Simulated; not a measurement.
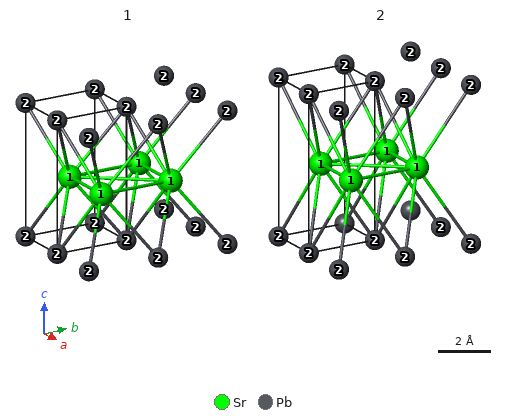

Two geometries of crystalline SrPb (a generated structure, set up in P-6m2), drawn at one scale. One is the start of a relaxation, the other its converged end. A ball-and-stick model of the cell of the calculation, repeated 2 × 2 × 1 with one cell outlined, seen slightly off an axis.

All numbers below come from DFT PBE, scalar-relativistic, plane waves, PAW. Set-up: plane-wave cutoff 420 eV; k-point mesh 12 × 12 × 8; occupations gaussian; smearing width 0.1 eV; no spin polarisation; cell and atoms relaxed; force threshold 0.01 eV/Å; at most 60 steps.

### Which of the two is the end point?

Structure 1 is the relaxed one. Case: Ca → Pb on all its sites, cell and atoms relaxed. The atoms keep their places relative to the cell (all moves are under 0.005 Å). Cell: a = b 3.856 → 4.044 Å (+4.9 %), c 6.324 → 5.313 Å (−16.0 %). Volume −7.6 %. Some distances before and after: Sr1–Pb2 3.867 → 3.537 Å, Sr1–Sr1 3.856 → 4.044 Å. Among the angles between lasting bonds that change: Sr1–Pb2–Sr1 109.7° → 97.4°, Sr1–Pb2–Sr1 59.8° → 69.7°, Sr1–Pb2–Sr1 146.5° → 141.5°. The space group stays P-6m2 (No. 187). After 6 accepted moves (7 points after the start) the energy has fallen by 180 meV per atom. All forces vanish by symmetry, so only the cell relaxes. Pressure: −1.83 GPa at the start and 0.00 GPa at the end. At 1 point the geometry stayed and the basis and grid were re-selected for the new cell (energy shift of less than 0.05 meV per atom at most each time). The run took of the order of 40 core-seconds on a shared host.
